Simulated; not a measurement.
## CaHg: molecular dynamics (part 2 of 2)

CaHg (Pm-3m, 4 atoms in the cell); DFT, PBEsol, PAW with the program's default frozen-core files, scalar-relativistic, no spin polarisation; cutoff 420 eV, 3×5×5 k-mesh, Fermi–Dirac smearing of 0.08 eV. The structure derives from a Materials Project entry. It belongs to a series of runs on one base structure; here: 15 steps of 2.0 fs from 300 K.

Geometry of the input (Å; fractional positions):
```
7.5093  0.0000  0.0000
0.0000  3.7547  0.0000
0.0000  0.0000  3.7547
Ca 0.0000  0.0000  0.0000
Ca 0.5000  0.0000  0.0000
Hg 0.2500  0.5000  0.5000
Hg 0.7500  0.5000  0.5000
```

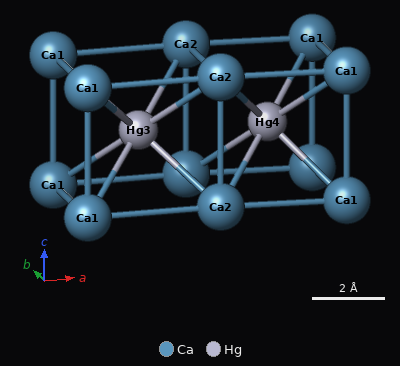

**Figure 1.** The geometry at step 8 of the log (ball-and-stick view of the cell of the calculation, seen slightly off an axis; atoms are numbered from 1 in the order of the input).

```
SCF converged after 7 iterations
Free energy (F): -30925.977075 eV
Harris-Foulkes:  -30925.977075 eV  (|F-HF|=3.89e-10)
Internal energy: -30925.926802 eV  (E = F + TS)
E sigma→0 (E₀):  -30925.951938 eV
Entropy (-TS):   -0.050274 eV (-12.568 meV/atom)
Fermi energy:    10.803045 eV
--- Per-component energies (eV) ---
  E_band       = -1169.163459
  E_kinetic    = 1763.729230
  E_local      = -7311.721647  (includes V_loc(G=0)·N_el)
  E_nonlocal   = 277.326877
  E_hartree    = 2991.274443
  E_xc         = -710.872881
  E_vxc        = -865.775775  (∫ρ·V_xc dr)
  E_paw        = -21272.942710  (= ΣΔE_a)
  E_vpaw       = -1015.272899  (= ΣTr[D̂ρ^β])
  E_aug_tail   = 0.001773  (compensation charges beyond the density's cutoff)
  E_ewald      = -6663.616779
  E_core_change = 0.894891  (= ΣΔE_core)
  E_smearing   = -0.050274  (= −TS)
  E_closure    = 0.000000  (closes the sum)
  Σ components = -30925.977075   (vs F -30925.977075, Δ=0.00e0)
--- Forces (eV/Å), atoms counted from 1 ---
  atom   1  Ca     0.51757738    -0.00325088     0.18377316
  atom   2  Ca    -0.32553582    -0.12326497    -0.00818295
  atom   3  Hg    -0.11735612     0.00541817    -0.05792871
  atom   4  Hg    -0.07467237     0.12108392    -0.11764775
  max |Σ_I F_I| component: 1.38e-5 eV/Å
--- Stress (GPa, compression-positive) ---
       -1.298415       0.026677       0.128899
        0.026677      -0.813850      -0.006703
        0.128899      -0.006703      -0.829438
  P = ⅓ Tr σ = -0.9806 GPa (-9.806 kbar)
--- MD trajectory: 15 steps, t = 0.0 → 30.0 fs ---
  final state: T = 159.5 K   F+E_penalty+E_count = -30925.97707540 eV   E_kin = 0.061857 eV
  conserved energy: peak-to-peak 4.991e-5 eV (1.248e-5 eV/atom) over 30.0 fs
```

File md.tsv
```
# step	time_fs	lagrangian_ev	e_kin_ev	conserved_ev	temperature_k	n_scf	instantaneous_pressure_gpa	pulay_correction_pressure_gpa	volume_ang3	basis_selection	selection_volumetric_strain	selection_max_deviatoric_strain	pulay_correction_read	pulay_correction_kernel_widenings	a_ang	b_ang	c_ang	alpha_deg	beta_deg	gamma_deg	quantum_kinetic_energy_ev	gyration_radius_ang	target_temperature_k	e_deformation_potential
0	0.000000	-3.0926031603e4	1.1633399904e-1	-3.0925915269e4	300.0000	8	-1.0864588588e0	1.9449958568e-2	nan	nan	nan	nan	nan	nan	nan	nan	nan	nan	nan	nan	nan	nan	nan	0.0000000000e0
1	2.000000	-3.0926031284e4	1.1601538227e-1	-3.0925915268e4	299.1784	7	-1.0853350826e0	1.9449795481e-2	nan	nan	nan	nan	nan	nan	nan	nan	nan	nan	nan	nan	nan	nan	nan	0.0000000000e0
2	4.000000	-3.0926030331e4	1.1506434899e-1	-3.0925915267e4	296.7258	7	-1.0819576652e0	1.9449652772e-2	nan	nan	nan	nan	nan	nan	nan	nan	nan	nan	nan	nan	nan	nan	nan	0.0000000000e0
3	6.000000	-3.0926028760e4	1.1349464109e-1	-3.0925915266e4	292.6779	7	-1.0763921970e0	1.9449351467e-2	nan	nan	nan	nan	nan	nan	nan	nan	nan	nan	nan	nan	nan	nan	nan	0.0000000000e0
4	8.000000	-3.0926026592e4	1.1132838431e-1	-3.0925915264e4	287.0916	7	-1.0687245090e0	1.9448937890e-2	nan	nan	nan	nan	nan	nan	nan	nan	nan	nan	nan	nan	nan	nan	nan	0.0000000000e0
5	10.000000	-3.0926023857e4	1.0859585331e-1	-3.0925915261e4	280.0450	3	-1.0590849544e0	1.9448274237e-2	nan	nan	nan	nan	nan	nan	nan	nan	nan	nan	nan	nan	nan	nan	nan	0.0000000000e0
6	12.000000	-3.0926020594e4	1.0533517217e-1	-3.0925915259e4	271.6364	3	-1.0476109842e0	1.9447451518e-2	nan	nan	nan	nan	nan	nan	nan	nan	nan	nan	nan	nan	nan	nan	nan	0.0000000000e0
7	14.000000	-3.0926016847e4	1.0159201828e-1	-3.0925915255e4	261.9836	2	-1.0344955381e0	1.9446464822e-2	nan	nan	nan	nan	nan	nan	nan	nan	nan	nan	nan	nan	nan	nan	nan	0.0000000000e0
8	16.000000	-3.0926012671e4	9.7419294874e-2	-3.0925915252e4	251.2231	2	-1.0199398992e0	1.9445230444e-2	nan	nan	nan	nan	nan	nan	nan	nan	nan	nan	nan	nan	nan	nan	nan	0.0000000000e0
9	18.000000	-3.0926008124e4	9.2876818627e-2	-3.0925915247e4	239.5090	2	-1.0041588911e0	1.9443743321e-2	nan	nan	nan	nan	nan	nan	nan	nan	nan	nan	nan	nan	nan	nan	nan	0.0000000000e0
10	20.000000	-3.0926003274e4	8.8030549238e-2	-3.0925915243e4	227.0116	7	-9.8736567426e-1	1.9442171290e-2	nan	nan	nan	nan	nan	nan	nan	nan	nan	nan	nan	nan	nan	nan	nan	0.0000000000e0
11	22.000000	-3.0925998190e4	8.2951801619e-2	-3.0925915238e4	213.9146	3	-9.6984679622e-1	1.9440364064e-2	nan	nan	nan	nan	nan	nan	nan	nan	nan	nan	nan	nan	nan	nan	nan	0.0000000000e0
12	24.000000	-3.0925992949e4	7.7715959827e-2	-3.0925915234e4	200.4125	3	-9.5183237808e-1	1.9438460338e-2	nan	nan	nan	nan	nan	nan	nan	nan	nan	nan	nan	nan	nan	nan	nan	0.0000000000e0
13	26.000000	-3.0925987630e4	7.2401342774e-2	-3.0925915229e4	186.7073	2	-9.3358398338e-1	1.9436545617e-2	nan	nan	nan	nan	nan	nan	nan	nan	nan	nan	nan	nan	nan	nan	nan	0.0000000000e0
14	28.000000	-3.0925982312e4	6.7088092710e-2	-3.0925915224e4	173.0056	3	-9.1533812091e-1	1.9434535004e-2	nan	nan	nan	nan	nan	nan	nan	nan	nan	nan	nan	nan	nan	nan	nan	0.0000000000e0
15	30.000000	-3.0925977075e4	6.1856567579e-2	-3.0925915219e4	159.5146	7	-8.9735230335e-1	1.9432623517e-2	nan	nan	nan	nan	nan	nan	nan	nan	nan	nan	nan	nan	nan	nan	nan	0.0000000000e0
```

Trajectory as extended XYZ (Å, eV, eV/Å), 16 frames, from step=0 to step=15
```
4
Lattice="7.5093 0.0000 0.0000 0.0000 3.7547 0.0000 0.0000 0.0000 3.7547" Properties=species:S:1:pos:R:3:forces:R:3 step=0 time_fs=0.0 energy=-30926.03160 temperature=300.0 pressure_GPa=-1.09
Ca    0.0000    0.0000    0.0000    0.0000   0.0000   0.0000
Ca    3.7547    0.0000    0.0000    0.0000   0.0000   0.0000
Hg    1.8773    1.8773    1.8773    0.0000   0.0000   0.0000
Hg    5.6320    1.8773    1.8773    0.0000   0.0000   0.0000
4
Lattice="7.5093 0.0000 0.0000 0.0000 3.7547 0.0000 0.0000 0.0000 3.7547" Properties=species:S:1:pos:R:3:forces:R:3 step=1 time_fs=2.0 energy=-30926.03128 temperature=299.2 pressure_GPa=-1.09
Ca   -0.0102   -0.0005   -0.0058    0.0393   0.0012   0.0134
Ca    3.7583    0.0035    0.0003   -0.0244  -0.0083  -0.0007
Hg    1.8793    1.8789    1.8780   -0.0103   0.0001  -0.0063
Hg    5.6313    1.8752    1.8778   -0.0046   0.0071  -0.0064
4
Lattice="7.5093 0.0000 0.0000 0.0000 3.7547 0.0000 0.0000 0.0000 3.7547" Properties=species:S:1:pos:R:3:forces:R:3 step=2 time_fs=4.0 energy=-30926.03033 temperature=296.7 pressure_GPa=-1.08
Ca   -0.0204   -0.0010   -0.0115    0.0785   0.0021   0.0267
Ca    3.7620    0.0070    0.0005   -0.0489  -0.0167  -0.0014
Hg    1.8813    1.8804    1.8786   -0.0202   0.0002  -0.0122
Hg    5.6306    1.8730    1.8782   -0.0093   0.0144  -0.0130
4
Lattice="7.5093 0.0000 0.0000 0.0000 3.7547 0.0000 0.0000 0.0000 3.7547" Properties=species:S:1:pos:R:3:forces:R:3 step=3 time_fs=6.0 energy=-30926.02876 temperature=292.7 pressure_GPa=-1.08
Ca   -0.0305   -0.0016   -0.0172    0.1173   0.0028   0.0399
Ca    3.7656    0.0105    0.0008   -0.0734  -0.0251  -0.0021
Hg    1.8832    1.8820    1.8792   -0.0298   0.0004  -0.0177
Hg    5.6300    1.8709    1.8787   -0.0142   0.0219  -0.0200
4
Lattice="7.5093 0.0000 0.0000 0.0000 3.7547 0.0000 0.0000 0.0000 3.7547" Properties=species:S:1:pos:R:3:forces:R:3 step=4 time_fs=8.0 energy=-30926.02659 temperature=287.1 pressure_GPa=-1.07
Ca   -0.0405   -0.0021   -0.0229    0.1558   0.0033   0.0529
Ca    3.7691    0.0140    0.0011   -0.0977  -0.0336  -0.0028
Hg    1.8852    1.8836    1.8799   -0.0389   0.0007  -0.0228
Hg    5.6293    1.8687    1.8792   -0.0192   0.0296  -0.0273
4
Lattice="7.5093 0.0000 0.0000 0.0000 3.7547 0.0000 0.0000 0.0000 3.7547" Properties=species:S:1:pos:R:3:forces:R:3 step=5 time_fs=10.0 energy=-30926.02386 temperature=280.0 pressure_GPa=-1.06
Ca   -0.0503   -0.0026   -0.0285    0.1938   0.0035   0.0659
Ca    3.7726    0.0174    0.0013   -0.1219  -0.0422  -0.0034
Hg    1.8872    1.8851    1.8805   -0.0477   0.0010  -0.0276
Hg    5.6286    1.8666    1.8796   -0.0243   0.0376  -0.0349
4
Lattice="7.5093 0.0000 0.0000 0.0000 3.7547 0.0000 0.0000 0.0000 3.7547" Properties=species:S:1:pos:R:3:forces:R:3 step=6 time_fs=12.0 energy=-30926.02059 temperature=271.6 pressure_GPa=-1.05
Ca   -0.0599   -0.0031   -0.0341    0.2312   0.0036   0.0787
Ca    3.7759    0.0208    0.0016   -0.1458  -0.0507  -0.0041
Hg    1.8891    1.8867    1.8811   -0.0560   0.0015  -0.0319
Hg    5.6279    1.8644    1.8800   -0.0294   0.0456  -0.0427
4
Lattice="7.5093 0.0000 0.0000 0.0000 3.7547 0.0000 0.0000 0.0000 3.7547" Properties=species:S:1:pos:R:3:forces:R:3 step=7 time_fs=14.0 energy=-30926.01685 temperature=262.0 pressure_GPa=-1.03
Ca   -0.0694   -0.0036   -0.0396    0.2680   0.0035   0.0913
Ca    3.7791    0.0242    0.0019   -0.1693  -0.0592  -0.0047
Hg    1.8910    1.8883    1.8817   -0.0640   0.0019  -0.0359
Hg    5.6272    1.8623    1.8805   -0.0346   0.0538  -0.0507
4
Lattice="7.5093 0.0000 0.0000 0.0000 3.7547 0.0000 0.0000 0.0000 3.7547" Properties=species:S:1:pos:R:3:forces:R:3 step=8 time_fs=16.0 energy=-30926.01267 temperature=251.2 pressure_GPa=-1.02
Ca   -0.0785   -0.0041   -0.0450    0.3039   0.0031   0.1037
Ca    3.7821    0.0275    0.0021   -0.1922  -0.0677  -0.0052
Hg    1.8930    1.8898    1.8823   -0.0717   0.0024  -0.0396
Hg    5.6266    1.8602    1.8809   -0.0399   0.0622  -0.0589
4
Lattice="7.5093 0.0000 0.0000 0.0000 3.7547 0.0000 0.0000 0.0000 3.7547" Properties=species:S:1:pos:R:3:forces:R:3 step=9 time_fs=18.0 energy=-30926.00812 temperature=239.5 pressure_GPa=-1.00
Ca   -0.0874   -0.0046   -0.0503    0.3387   0.0026   0.1160
Ca    3.7850    0.0307    0.0024   -0.2145  -0.0761  -0.0058
Hg    1.8949    1.8914    1.8829   -0.0791   0.0029  -0.0429
Hg    5.6259    1.8581    1.8813   -0.0451   0.0706  -0.0673
4
Lattice="7.5093 0.0000 0.0000 0.0000 3.7547 0.0000 0.0000 0.0000 3.7547" Properties=species:S:1:pos:R:3:forces:R:3 step=10 time_fs=20.0 energy=-30926.00327 temperature=227.0 pressure_GPa=-0.99
Ca   -0.0959   -0.0051   -0.0555    0.3725   0.0020   0.1280
Ca    3.7876    0.0339    0.0026   -0.2360  -0.0844  -0.0063
Hg    1.8968    1.8929    1.8835   -0.0861   0.0034  -0.0460
Hg    5.6251    1.8560    1.8817   -0.0503   0.0791  -0.0757
4
Lattice="7.5093 0.0000 0.0000 0.0000 3.7547 0.0000 0.0000 0.0000 3.7547" Properties=species:S:1:pos:R:3:forces:R:3 step=11 time_fs=22.0 energy=-30925.99819 temperature=213.9 pressure_GPa=-0.97
Ca   -0.1041   -0.0056   -0.0606    0.4048   0.0011   0.1398
Ca    3.7900    0.0369    0.0028   -0.2565  -0.0926  -0.0067
Hg    1.8986    1.8945    1.8841   -0.0929   0.0039  -0.0488
Hg    5.6244    1.8539    1.8821   -0.0555   0.0876  -0.0842
4
Lattice="7.5093 0.0000 0.0000 0.0000 3.7547 0.0000 0.0000 0.0000 3.7547" Properties=species:S:1:pos:R:3:forces:R:3 step=12 time_fs=24.0 energy=-30925.99295 temperature=200.4 pressure_GPa=-0.95
Ca   -0.1119   -0.0061   -0.0655    0.4357   0.0002   0.1513
Ca    3.7922    0.0399    0.0031   -0.2759  -0.1006  -0.0071
Hg    1.9005    1.8961    1.8847   -0.0993   0.0043  -0.0514
Hg    5.6237    1.8518    1.8824   -0.0605   0.0961  -0.0927
4
Lattice="7.5093 0.0000 0.0000 0.0000 3.7547 0.0000 0.0000 0.0000 3.7547" Properties=species:S:1:pos:R:3:forces:R:3 step=13 time_fs=26.0 energy=-30925.98763 temperature=186.7 pressure_GPa=-0.93
Ca   -0.1193   -0.0066   -0.0703    0.4649  -0.0009   0.1625
Ca    3.7941    0.0428    0.0033   -0.2939  -0.1084  -0.0075
Hg    1.9023    1.8976    1.8852   -0.1056   0.0047  -0.0538
Hg    5.6229    1.8498    1.8828   -0.0654   0.1045  -0.1012
4
Lattice="7.5093 0.0000 0.0000 0.0000 3.7547 0.0000 0.0000 0.0000 3.7547" Properties=species:S:1:pos:R:3:forces:R:3 step=14 time_fs=28.0 energy=-30925.98231 temperature=173.0 pressure_GPa=-0.92
Ca   -0.1262   -0.0071   -0.0749    0.4922  -0.0020   0.1733
Ca    3.7957    0.0456    0.0035   -0.3105  -0.1160  -0.0079
Hg    1.9041    1.8992    1.8858   -0.1116   0.0051  -0.0559
Hg    5.6222    1.8478    1.8831   -0.0701   0.1129  -0.1095
4
Lattice="7.5093 0.0000 0.0000 0.0000 3.7547 0.0000 0.0000 0.0000 3.7547" Properties=species:S:1:pos:R:3:forces:R:3 step=15 time_fs=30.0 energy=-30925.97707 temperature=159.5 pressure_GPa=-0.90
Ca   -0.1327   -0.0076   -0.0794    0.5176  -0.0033   0.1838
Ca    3.7970    0.0483    0.0037   -0.3255  -0.1233  -0.0082
Hg    1.9059    1.9008    1.8863   -0.1174   0.0054  -0.0579
Hg    5.6214    1.8458    1.8834   -0.0747   0.1211  -0.1176
```

The run behind this (4 atoms in its input) took 37 s of wall time on 2 threads of Intel Xeon 6975P-C (Granite Rapids). The command was `dft run input.yaml --threads 2 --pin off --max-ram 4096MiB --backend cpu --events-out ev --progress --plain --runs-dir out`. The host was shared with other jobs. The program was a development build.
